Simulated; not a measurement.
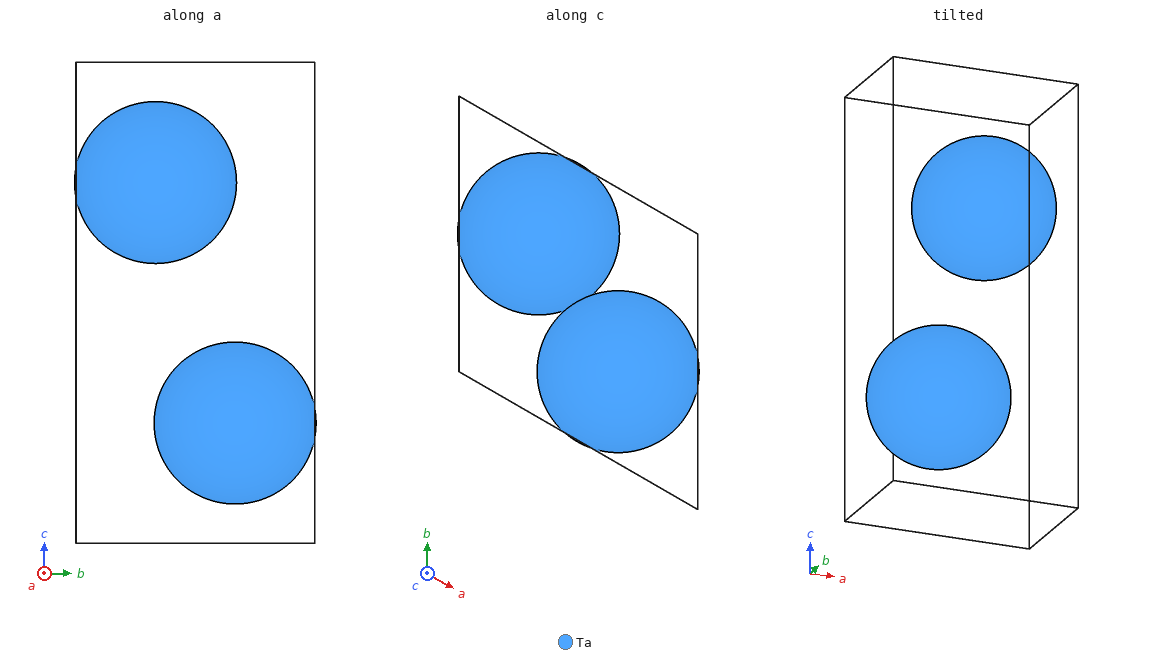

A spheres-only rendering, viewed along the a axis, along the c axis and slightly off an axis. The wireframe shows the conventional unit cell.

Unit-cell dimensions: a = 2.90 Å, b = 2.90 Å, c = 5.06 Å, α = 90.00°, β = 90.00°, γ = 120.00°.

How many atoms does the cell contain?

2 (tantalum), counting shared atoms by their share.

Name the space group.

P6_3/mmc (No. 194), with Ta on 2c.

Which prototype does it follow?

Hexagonal close-packed (Mg type).

The structure was taken from a structure listed in the Materials Project. The cell was then strained or its atoms displaced on purpose. It was the input of a calculation with the program.

Time and hardware: the PBEsol single point behind this took 4.8 s of wall time on one thread of Intel Xeon at 2.7 GHz. Shared host; development build.
